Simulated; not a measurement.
## What a change does: single-point calculation on ZrO2

System: ZrO2 (Amm2, 12 atoms in the cell).
Method of the first run: DFT r2SCAN, scalar-relativistic, plane waves, PAW, no spin polarisation.

The structure derives from an entry of the Crystallography Open Database. Text and figures count atoms from 1; the logs count them from 0 in places.

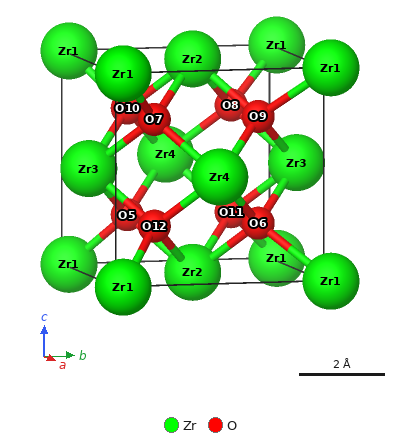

Fig. 1: The input geometry (ball-and-stick view of the cell of the calculation, seen slightly off an axis; atoms are numbered from 1 in the order of the input). An atom can appear more than once, as a periodic image.

**Input file, the first run**
```yaml
crystal:
  lattice:
    - [5.0894359798, 0.0, 0.0]
    - [0.0, -5.0894359798, 0.0]
    - [0.0, 0.0, -5.0894359798]
  atoms:
    - { symbol: Zr, position: [0.0277872355, 0.0277872355, 0.0] }
    - { symbol: Zr, position: [0.5, 0.5, 0.0] }
    - { symbol: Zr, position: [0.5, 0.0, 0.5] }
    - { symbol: Zr, position: [0.0, 0.5, 0.5] }
    - { symbol: O, position: [0.25, 0.25, 0.25] }
    - { symbol: O, position: [0.75, 0.75, 0.25] }
    - { symbol: O, position: [0.75, 0.25, 0.75] }
    - { symbol: O, position: [0.25, 0.75, 0.75] }
    - { symbol: O, position: [0.75, 0.75, 0.75] }
    - { symbol: O, position: [0.25, 0.25, 0.75] }
    - { symbol: O, position: [0.25, 0.75, 0.25] }
    - { symbol: O, position: [0.75, 0.25, 0.25] }
basis:
  ecutwfc: 500
kpoints:
  mp_grid: { grid: [6, 6, 6] }
hamiltonian:
  xc: r2scan
scf:
  occupations: { method: gaussian, width: 0.05 }
output:
  forces: true
  stress: true
  eigenvalues: true
```

Command:
```bash
dft run input.yaml --threads 1 --pin off --max-ram 2560MiB --backend cpu --events-out ev --progress --plain --runs-dir out
```

Hardware: 1 thread of Intel Xeon @ 2.50GHz (Skylake/Cascade Lake), 189 GiB of memory available, shared host.

**Output, shortened to warnings, some set-up lines, iterations and results (the first run)**
```
Basis set: ecut = 500 eV, 3407 PW (Γ), exchange–correlation on 160×160×160 points (64 copies of the dense FFT grid, shifted against one another)
Symmetry: 4 space group operations
k-points: 52 of 216 (time reversal used)
Initial density: superposition of atomic densities (neutral atoms: chi_scale 0, normalization atom), corrected by the library's trained network
[...]
SCF iter   1: F=—  HF=-21351.659088 eV  |F-HF|=—  |Δ(HF+E_count)|=         —  Δρ=1.64e-2  dr2=4.41e-1  dr2_τ=7.84e-1  ethr=1.77e-3  ⟨swp⟩=6.5  Hψ=11600  notcnv=0
SCF iter   2: F=—  HF=-21351.922865 eV  |F-HF|=—  |Δ(HF+E_count)|=   2.64e-1  Δρ=6.76e-3  dr2=3.00e-2  dr2_τ=1.50e-2  ethr=4.59e-4  ⟨swp⟩=2.1  Hψ=5610  notcnv=0  defer=208
SCF iter   3: F=—  HF=-21351.921296 eV  |F-HF|=—  |Δ(HF+E_count)|=   1.57e-3  Δρ=2.89e-3  dr2=5.55e-3  dr2_τ=8.12e-4  ethr=3.13e-5  ⟨swp⟩=2.5  Hψ=5822  notcnv=0
SCF iter   4: F=—  HF=-21351.921242 eV  |F-HF|=—  |Δ(HF+E_count)|=   5.39e-5  Δρ=6.18e-4  dr2=3.06e-4  dr2_τ=7.13e-5  ethr=5.79e-6  ⟨swp⟩=2.0  Hψ=5157  notcnv=0
SCF iter   5: F=—  HF=-21351.921251 eV  |F-HF|=—  |Δ(HF+E_count)|=   8.69e-6  Δρ=2.16e-4  dr2=3.95e-5  dr2_τ=9.24e-6  ethr=3.19e-7  ⟨swp⟩=2.0  Hψ=4576  notcnv=0
SCF iter   6: F=—  HF=-21351.921261 eV  |F-HF|=—  |Δ(HF+E_count)|=   1.00e-5  Δρ=4.98e-5  dr2=2.27e-6  dr2_τ=2.88e-7  ethr=4.11e-8  ⟨swp⟩=2.0  Hψ=4264  notcnv=0
SCF iter   7: F=—  HF=-21351.921262 eV  |F-HF|=—  |Δ(HF+E_count)|=   1.32e-6  Δρ=1.89e-5  dr2=3.63e-7  dr2_τ=5.87e-8  ethr=2.36e-9  ⟨swp⟩=2.0  Hψ=5408  notcnv=0
SCF iter   8: F=-21351.921262 eV  HF=-21351.921262 eV  |F-HF|=1.52e-8  |Δ(HF+E_count)|=   4.40e-8  Δρ=5.29e-6  dr2=3.72e-8  dr2_τ=2.69e-9  ethr=1.04e-10  ⟨swp⟩=5.0  Hψ=10931  …
SCF 1 converged in 8 iterations: F = -21351.921262 eV  dr2 = 3.72e-8
SCF converged after 8 iterations
Free energy (F): -21351.921262 eV
Harris-Foulkes:  -21351.921262 eV  (|F-HF|=1.52e-8)
Internal energy: -21351.921262 eV  (E = F + TS)
E sigma→0 (E₀):  -21351.921262 eV
Fermi energy:    13.924959 eV
--- Per-component energies (eV) ---
  E_band       = -322.784496
  E_kinetic    = 2759.170122
  E_local      = -4576.043915  (includes V_loc(G=0)·N_el)
  E_nonlocal   = 677.480596
  E_hartree    = 1515.318065
  E_xc         = -1223.197410
  E_vxc        = -1706.207721  (∫ρ·V_xc dr)
  E_paw        = -13158.181714  (= ΣΔE_a)
  E_vpaw       = -611.082088  (= ΣTr[D̂ρ^β])
  E_aug_tail   = 0.007701  (compensation charges beyond the density's cutoff)
  E_vtau       = 103.244563  (kinetic-family band-sum trace: ∫τ·v_τ [+ j·A + Jᵃ·Aᵃ] dr)
  E_ewald      = -7345.560213
  E_core_change = -0.914494  (= ΣΔE_core)
  E_smearing   = -0.000000  (= −TS)
  E_closure    = -0.000000  (closes the sum)
  Σ components = -21351.921262   (vs F -21351.921262, Δ=0.00e0)
--- Forces (eV/Å), atoms counted from 1 ---
  atom   1  Zr    -2.37594466     2.37594466     0.00000000
  atom   2  Zr     1.34189118    -1.34189118     0.00000000
  atom   3  Zr     1.32268501     1.28870123     0.00000000
  atom   4  Zr    -1.28870123    -1.32268501     0.00000000
  atom   5  O      0.37545051    -0.37545051    -0.28916632
  atom   6  O     -0.07110177     0.07110177    -0.13330733
  atom   7  O      0.11448185    -0.08116294    -0.02300222
  atom   8  O      0.08116294    -0.11448185    -0.02300222
  atom   9  O     -0.07110177     0.07110177     0.13330733
  atom  10  O      0.37545051    -0.37545051     0.28916632
  atom  11  O      0.08116294    -0.11448185     0.02300222
  atom  12  O      0.11448185    -0.08116294     0.02300222
  max |Σ_I F_I| component: 8.27e-5 eV/Å
--- Stress (GPa, compression-positive) ---
        1.155420      -1.251087       0.000000
       -1.251087       1.155420       0.000000
        0.000000       0.000000       1.596540
  P = ⅓ Tr σ = 1.3025 GPa (13.025 kbar)
```

The second run used a changed input.

**The two runs side by side**

```csv
quantity,the first run,the second run
outcome,converged,converged
free energy per atom (eV),−1779.3268,−1779.3491
gap on the mesh (eV),3.60,3.83
pressure (GPa),1.30,0.19
largest force (eV/Å),3.360,1.211
SCF iterations,8,8
irreducible k-points,52,52
plane waves at Γ,3407,3407
wall time (shared host),2.8 min,2.6 min
```

What was changed in the input?

The change (lines with − go, lines with + come):
```diff
-    - { symbol: Zr, position: [0.0277872355, 0.0277872355, 0.0] }
+    - { symbol: Zr, position: [-0.0111148942, -0.0111148942, 0.0] }
```

With the same functional and potentials, the second run lies 22.4 meV per atom lower. The gap on the mesh goes from 3.60 to 3.83 eV. The pressure goes from 1.30 to 0.19 GPa. The largest force goes from 3.360 to 1.211 eV/Å. The number of SCF iterations is the same.

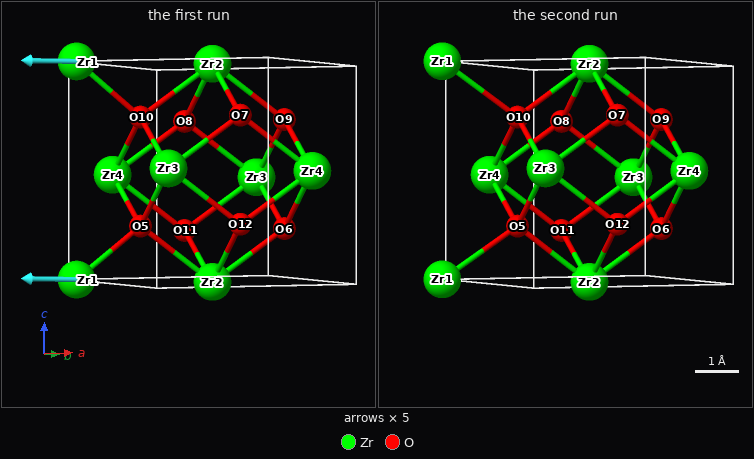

Fig. 2: The two input geometries at one scale (ball-and-stick view of the cell of the calculation, seen at an oblique angle). The teal arrows on the first give the shifts of the atoms relative to the cell, magnified 5 times. Zr1 moves most: 0.28 Å. O stays in place. The cell stays as it was. Among the contacts that change: Zr1–O6 2.370 → 2.139 Å, Zr1–O10 2.044 → 2.270 Å, Zr1–O11 2.213 → 2.205 Å.

**Output, shortened to warnings, some set-up lines, iterations and results (the second run)**
```
Basis set: ecut = 500 eV, 3407 PW (Γ), exchange–correlation on 160×160×160 points (64 copies of the dense FFT grid, shifted against one another)
Symmetry: 4 space group operations
k-points: 52 of 216 (time reversal used)
Initial density: superposition of atomic densities (neutral atoms: chi_scale 0, normalization atom), corrected by the library's trained network
[...]
SCF iter   1: F=—  HF=-21351.926717 eV  |F-HF|=—  |Δ(HF+E_count)|=         —  Δρ=1.63e-2  dr2=4.32e-1  dr2_τ=7.76e-1  ethr=1.77e-3  ⟨swp⟩=6.5  Hψ=11683  notcnv=0
SCF iter   2: F=—  HF=-21352.191389 eV  |F-HF|=—  |Δ(HF+E_count)|=   2.65e-1  Δρ=6.67e-3  dr2=2.98e-2  dr2_τ=1.45e-2  ethr=4.50e-4  ⟨swp⟩=2.6  Hψ=5666  notcnv=0  defer=208
SCF iter   3: F=—  HF=-21352.189680 eV  |F-HF|=—  |Δ(HF+E_count)|=   1.71e-3  Δρ=2.82e-3  dr2=5.22e-3  dr2_τ=7.51e-4  ethr=3.10e-5  ⟨swp⟩=2.3  Hψ=5823  notcnv=0
SCF iter   4: F=—  HF=-21352.189625 eV  |F-HF|=—  |Δ(HF+E_count)|=   5.56e-5  Δρ=4.46e-4  dr2=1.28e-4  dr2_τ=3.05e-5  ethr=5.43e-6  ⟨swp⟩=2.0  Hψ=5194  notcnv=0
SCF iter   5: F=—  HF=-21352.189679 eV  |F-HF|=—  |Δ(HF+E_count)|=   5.43e-5  Δρ=2.26e-4  dr2=5.39e-5  dr2_τ=9.52e-6  ethr=1.33e-7  ⟨swp⟩=2.0  Hψ=4919  notcnv=0
SCF iter   6: F=—  HF=-21352.189672 eV  |F-HF|=—  |Δ(HF+E_count)|=   7.26e-6  Δρ=3.92e-5  dr2=1.20e-6  dr2_τ=2.11e-7  ethr=5.62e-8  ⟨swp⟩=2.0  Hψ=4558  notcnv=0
SCF iter   7: F=—  HF=-21352.189672 eV  |F-HF|=—  |Δ(HF+E_count)|=   7.11e-7  Δρ=1.67e-5  dr2=3.44e-7  dr2_τ=2.45e-8  ethr=1.04e-10  ⟨swp⟩=6.9  Hψ=13032  notcnv=0
SCF iter   8: F=-21352.189672 eV  HF=-21352.189672 eV  |F-HF|=1.15e-8  |Δ(HF+E_count)|=   6.26e-8  Δρ=3.93e-6  dr2=1.69e-8  dr2_τ=2.11e-9  ethr=1.04e-10  ⟨swp⟩=4.3  Hψ=9537  …
SCF 1 converged in 8 iterations: F = -21352.189672 eV  dr2 = 1.69e-8
SCF converged after 8 iterations
Free energy (F): -21352.189672 eV
Harris-Foulkes:  -21352.189672 eV  (|F-HF|=1.15e-8)
Internal energy: -21352.189672 eV  (E = F + TS)
E sigma→0 (E₀):  -21352.189672 eV
Fermi energy:    13.813674 eV
--- Per-component energies (eV) ---
  E_band       = -321.749844
  E_kinetic    = 2757.902925
  E_local      = -4560.746989  (includes V_loc(G=0)·N_el)
  E_nonlocal   = 677.165346
  E_hartree    = 1508.723249
  E_xc         = -1222.993083
  E_vxc        = -1705.856885  (∫ρ·V_xc dr)
  E_paw        = -13158.000556  (= ΣΔE_a)
  E_vpaw       = -610.869577  (= ΣTr[D̂ρ^β])
  E_aug_tail   = 0.007712  (compensation charges beyond the density's cutoff)
  E_vtau       = 103.196627  (kinetic-family band-sum trace: ∫τ·v_τ [+ j·A + Jᵃ·Aᵃ] dr)
  E_ewald      = -7353.333783
  E_core_change = -0.914494  (= ΣΔE_core)
  E_smearing   = -0.000000  (= −TS)
  E_closure    = -0.000000  (closes the sum)
  Σ components = -21352.189672   (vs F -21352.189672, Δ=0.00e0)
--- Forces (eV/Å), atoms counted from 1 ---
  atom   1  Zr     0.85635359    -0.85635359     0.00000000
  atom   2  Zr    -0.53509034     0.53509034     0.00000000
  atom   3  Zr    -0.53389176    -0.52125002     0.00000000
  atom   4  Zr     0.52125002     0.53389176     0.00000000
  atom   5  O     -0.00514657     0.00514657    -0.02705090
  atom   6  O     -0.07555898     0.07555898    -0.03711365
  atom   7  O     -0.03356652     0.04002593    -0.00412105
  atom   8  O     -0.04002593     0.03356652    -0.00412105
  atom   9  O     -0.07555898     0.07555898     0.03711365
  atom  10  O     -0.00514657     0.00514657     0.02705090
  atom  11  O     -0.04002593     0.03356652     0.00412105
  atom  12  O     -0.03356652     0.04002593     0.00412105
  max |Σ_I F_I| component: 2.55e-5 eV/Å
--- Stress (GPa, compression-positive) ---
        0.170429      -0.205014       0.000000
       -0.205014       0.170429       0.000000
        0.000000       0.000000       0.228988
  P = ⅓ Tr σ = 0.1899 GPa (1.899 kbar)
```
